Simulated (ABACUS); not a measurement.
System: zincblende BP, space group F-43m, 2 atoms in the primitive cell. The cell is scaled uniformly. ABACUS; SCAN, SG15 ONCV 1.2 PBE, no spin polarisation, no spin-orbit coupling, 6×6×6 k mesh, 1197 eV cutoff, Fermi-Dirac smearing of 0.05 eV.

At a = 4.568 Å the lowest conduction levels at the points plotted lie 1.71 eV (X), 3.80 eV (Γ) and 4.05 eV (L) above the valence top at Γ.

> How does each level move from a = 4.445 Å to a = 4.627 Å?

X rises by 0.22 eV, Γ falls by 0.19 eV and L falls by 0.76 eV. Straight lines against ln V have slopes of +1.8 eV at X, −1.6 eV at Γ and −6.3 eV at L. The lowest is the one at X, over the whole range, so among these points the gap stays indirect.

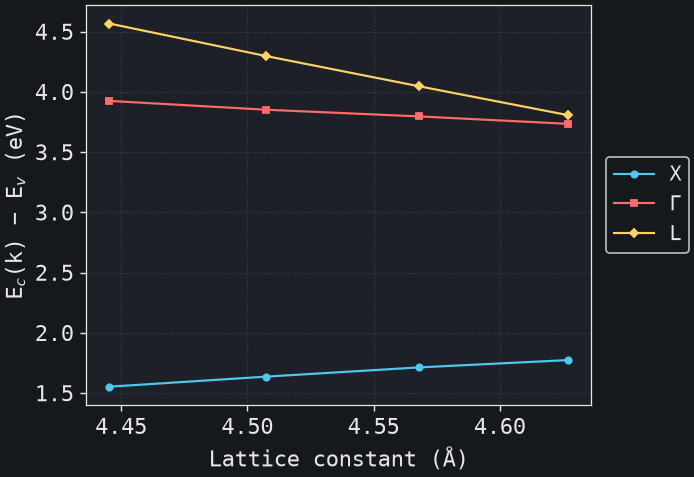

Lowest conduction level at each named k point, counted from the valence-band top at Γ.

| cell | X (eV) | Γ (eV) | L (eV) |
| --- | --- | --- | --- |
| a = 4.445 Å | 1.55 | 3.92 | 4.57 |
| a = 4.508 Å | 1.64 | 3.85 | 4.30 |
| a = 4.568 Å | 1.71 | 3.80 | 4.05 |
| a = 4.627 Å | 1.77 | 3.73 | 3.81 |

The potentials were made for another functional. LDA, GGA and most meta-GGA functionals understate gaps.

Cost: 4 timed runs behind this (SCAN equation of state; inputs of 2 atoms) took 7.6 to 12 s of wall time each, on 4 MPI ranks of Intel Xeon Platinum 8259CL (Skylake/Cascade Lake). The hosts were shared with other jobs.
